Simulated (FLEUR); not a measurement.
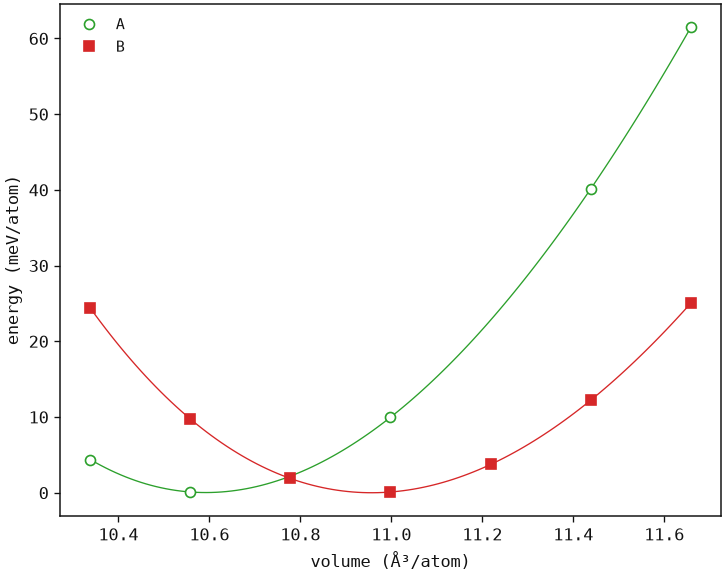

The figure compares two calculations of the energy against volume, each curve from its own zero. The first is for AlNi₃, space group Fm-3m (No. 225).

The cell holds 4 atoms.

Computed with FLEUR MaX-R8.1 (later development tree): all-electron LAPW DFT, collinear spins; energies at scaled volumes of the given cell, shape and fractions fixed, counted from the fit's minimum, third-order Birch-Murnaghan fit. Level: PBEsol, collinear spin.

k mesh 8×8×8; occupations Fermi–Dirac; smearing width 0.05 eV; potentials all electron; program settings basis FLAPW, kmax 5.08 1/bohr.

In the second, the level changes from PBEsol to LDA.

**Which of A and B is the second calculation, and what did the change do?**

A. The equilibrium volume falls from 10.96 to 10.59 Å³/atom (−3.4 %) and the bulk modulus rises from 201 to 220 GPa (+9.5 %).

V0 and the bulk modulus come from third-order Birch–Murnaghan fits.
